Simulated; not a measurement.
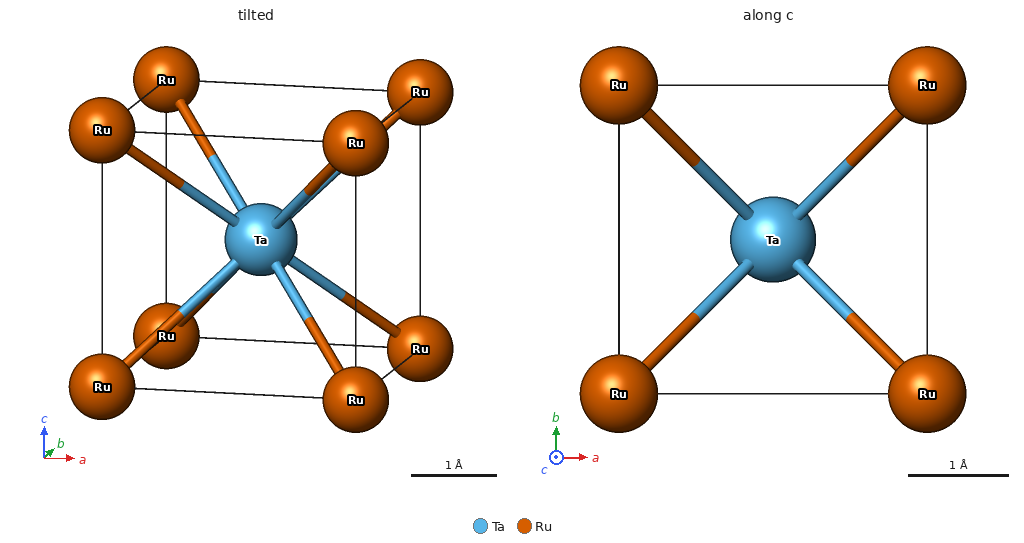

Ball-and-stick drawing of the structure, looking slightly off an axis and along the c axis. The wireframe shows the conventional unit cell.

A stick is drawn for Ru–Ta up to 3.00 Å (cut-off distances).

Work out the formula from the picture.

Answer. TaRu. The cell holds 1 Ta, 1 Ru, counting shared atoms by their share.

Which Bravais lattice does it have?

Answer. Primitive cubic.

Identify the space group.

Answer. Pm-3m (No. 221), with Ta on 1b and Ru on 1a.

To which structure type does it belong?

Answer. Caesium chloride (CsCl, B2) type.

Provenance: a structure as deposited in the Crystallography Open Database. The cell was then strained or its atoms displaced on purpose. A calculation with the program used it as input.

At this level of theory the cell isn't at rest (compressed, at 19 GPa), so its distances can differ from those at equilibrium, the more so the softer the solid.

A run of the r2SCAN single point behind this (2 atoms in its input) took 9.7 s of wall time on one thread of Arm Neoverse V2. The host was shared, and the program was a development build.
